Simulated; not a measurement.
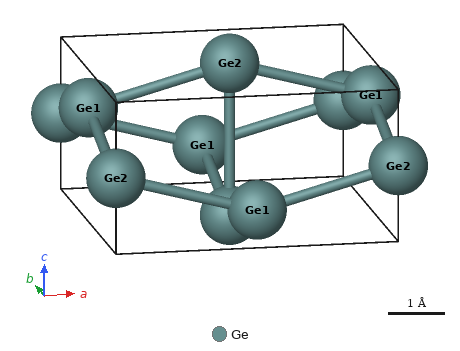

This is a symmetric starting cell of Ge. The picture is a ball-and-stick view of the conventional cell (2 times the calculation's cell), seen slightly off an axis. Lengths and directions refer to the drawn axes.

Method: DFT PBE, scalar-relativistic, plane waves, PAW. Settings: plane-wave cutoff 420 eV; k-point mesh 14 × 14 × 14; occupations gaussian; smearing width 0.1 eV; no spin polarisation.

Now this is done to it. The cell is strained by +2.5 % along c, +2.3 % along [1 −1 0], +0.3 % along [1 1 0] (volume +5.3 %), the atoms keeping their fractional coordinates. No relaxation follows. The starting cell wasn't computed here and needn't be at equilibrium, so the pressure needn't be due to the change alone.

### What is the effect?

The pressure is −0.7 GPa (not all of it need come from the change, since the unchanged cell can be under pressure at this level too). The principal stresses (compression positive) are −0.3 GPa along [1 1 0], −1.8 GPa along [1 −1 0], none along the third axis. All forces vanish by symmetry. Among the bonded contacts that change: Ge–Ge 2.795 → 2.865 Å, Ge–Ge 2.668 → 2.706 Å. The space group (tolerance 0.01 Å) goes from I4_1/amd (No. 141) to Fddd (No. 70).

The changed structure in the same view:

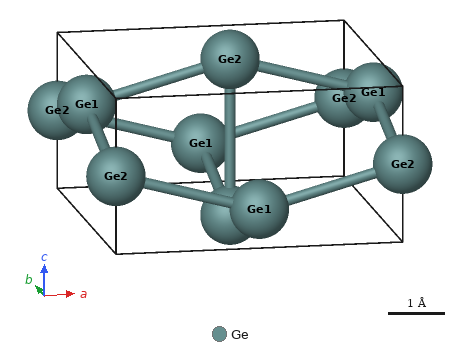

Timing: the PBE single point behind this (2 atoms in its input) needed 27 s (wall time) on one thread (processor not recorded). The program was a development build.
